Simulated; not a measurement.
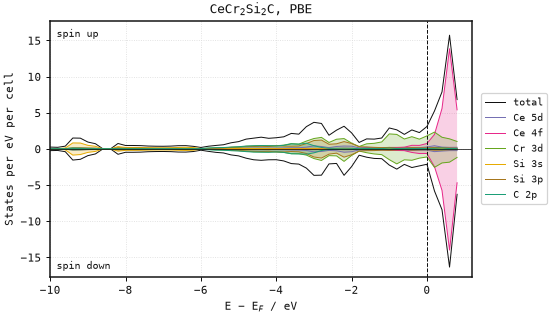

What does this figure show?

Density of states of CeCr₂Si₂C, space group P4/mmm, 6 atoms in the cell. DFT, PBE, PAW with the program's default frozen-core files, scalar-relativistic, spin-polarised, 9×9×7 k mesh, 420 eV cutoff. Energies are counted from the Fermi level. The partial curves are projected on Löwdin-orthogonalised atomic shells. Spin-down states are drawn negative.

It is a metal. The density of states at the Fermi level isn't well fixed here: it changes fast, and within 0.3 eV it runs from 4.6 to 14 per eV and cell. By projected weight, the states within 0.3 eV of the Fermi level are Cr 3d (50 %) and Ce 4f (35 %). The two spin channels differ: the cell has a net moment of 0.3 μB, with spin up in the majority.

The run may have settled in a state above the lowest, so this need not be the ground state. Some starting moments didn't survive the run.

The run behind this (6 atoms in its input) needed 2.3 min of wall time on 2 threads (processor not recorded). The program was a development build.
